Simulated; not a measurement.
```
CELL_PARAMETERS angstrom
2.56389 0.00000 0.00000
0.00000 2.56389 0.00000
0.00000 0.00000 2.48736
ATOMIC_POSITIONS crystal
Li 0.50000 0.50000 0.50000
O 0.00000 0.00000 0.00000
```

Space group P4/mmm; a cell that goes back to a database of computed crystals (as listed there, or changed since), not necessarily the ambient phase; spin-polarised.

These are results of DFT, PBE, PAW with the program's default frozen-core files, scalar-relativistic, not measurements.

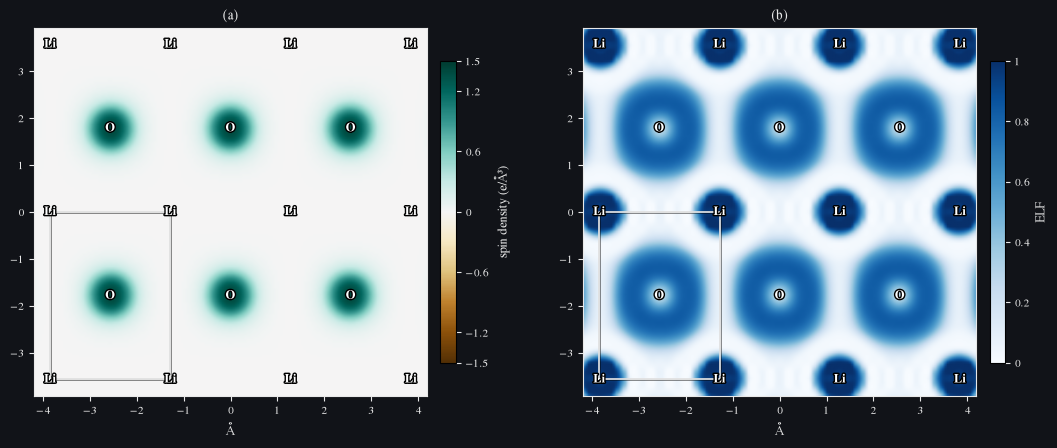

LiO. (a) spin density (up minus down); (b) electron localisation function on the (011̄) plane of the conventional cell.

Core electrons are frozen (PAW), and the valence fields are smoothed inside the atomic spheres.

Question: What do the fields say about this system?

Answer:
- The plane passes through Li and O nuclei.
- Li–O (2.20 Å): the ELF peaks at about 0.85 in the valence shell of O, 0.6 Å from its nucleus, and is about 0.40 at the midpoint.
- The features right at Li lie inside the PAW spheres, where the map follows smoothed inner orbitals and isn't to be read closely.
- The largest spin moments sit on O: +0.9 μB in one cell of 2 atoms: parallel main moments, as the calculation's own cell holds one site of this kind. The cell of the calculation (2 atoms) carries 1.0 μB of net spin moment.

Question: Does the calculation give a band gap?

Answer: It is metallic or semimetallic at this level of theory: no gap opens.

Run time: the run behind this (2 atoms in its input) took 1.1 s (wall time) on 3 threads of Arm Neoverse V2, with a peak memory of 0.26 GiB. Command: `dft run input.yaml --threads 3 --pin off --max-ram 6144MiB --backend cpu --events-out ev --progress --plain --runs-dir out`. The host was shared with other jobs. The program was a development build.
